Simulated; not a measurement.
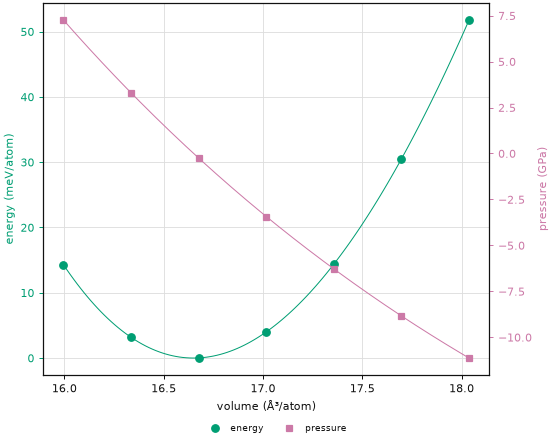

The picture above shows the energy and pressure against volume for HfS, space group P-6m2 (No. 187).

Cell as given: a = 3.385 Å, b = 3.385 Å, c = 3.429 Å, α = 90.00°, β = 90.00°, γ = 120.00°; 2 atoms.

Computed with an electronic-structure code: all-electron LAPW DFT, no spin polarisation; energies at scaled volumes of the given cell, shape and fractions fixed, counted from the fit's minimum, third-order Birch-Murnaghan fit. Level: PBEsol.

k mesh 9×9×8; occupations Fermi–Dirac; smearing width 0.05 eV; potentials all electron LAPW, scalar relativistic; program settings basis error eV/atom 0.001.

### How stiff is the solid, and where is its volume at rest?

A third-order Birch–Murnaghan fit gives V0 = 16.65 Å³/atom, B0 = 166 GPa and B′ = 4.4.

### What does the pressure do across the range?

It falls from 7.26 GPa at volume 16.00 Å³/atom to −11.13 GPa at 18.04 Å³/atom, and changes sign near 16.65 Å³/atom.

Caveats: the atomic fractions, and in a volume scan the shape, are frozen while scaling, which makes layered, chain and framework solids too stiff.

Run time: the PBEsol equation of state behind this (2 atoms in its input) took 2.8 min (wall time) on one thread of Intel Xeon at 2.7 GHz. The host was shared with other jobs. The program was a development build.
